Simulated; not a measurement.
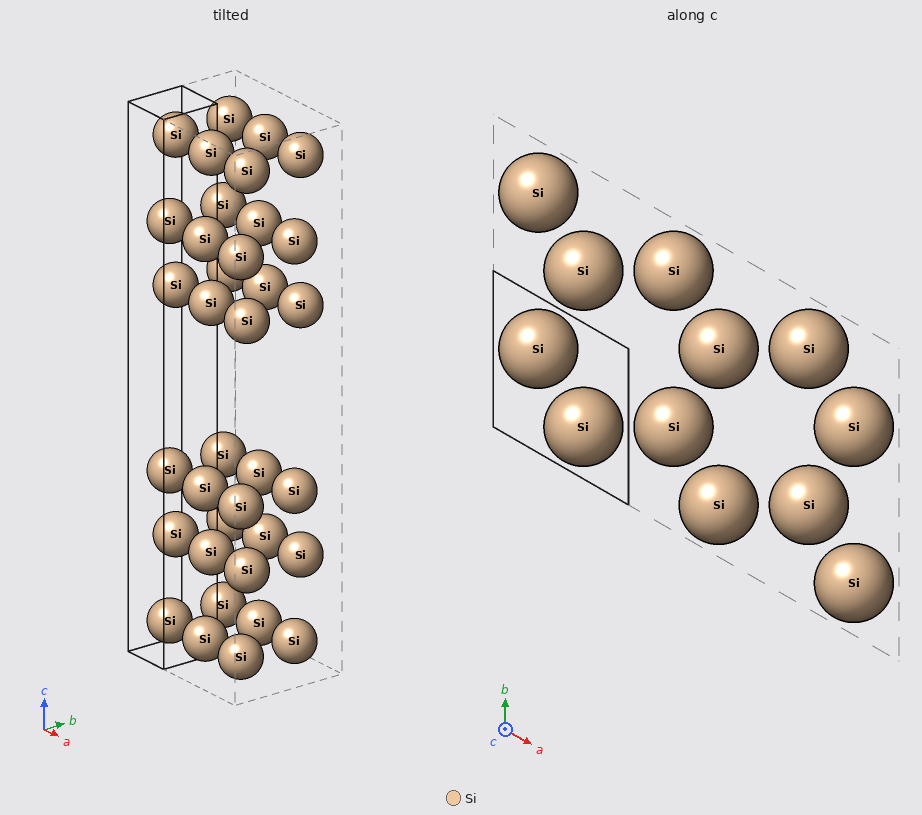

Crystal structure, spheres-only style, seen slightly off an axis and along the c axis. A 3×2×1 array of cells is drawn; the conventional unit cell has the solid edges. Cell: a = 2.651 Å, b = 2.651 Å, c = 16.625 Å, α = 90.00°, β = 90.00°, γ = 120.00°.

In words:

- The element is silicon.
- Space group P-3m1 (No. 164), lattice primitive hexagonal.
- The cell holds six atoms.
- Si takes three kinds of site: 2d with nine Si at about 2.7 Å; 2d with twelve Si in an anticuboctahedral arrangement at about 2.7 Å; 2d with twelve Si in an anticuboctahedral arrangement at about 2.7 Å.

The structure comes from a structure listed in the Materials Project. The crystal was then opened or pressed together across a cut. It was run through an electronic-structure code as a DFT input.

The LDA single point behind this (6 atoms in its input) needed 42 s (wall time) on 2 threads of Intel Xeon at 2.5 GHz (Skylake/Cascade Lake), with a peak memory of 0.84 GiB. The host was shared, so the time is rough. The program was a development build.
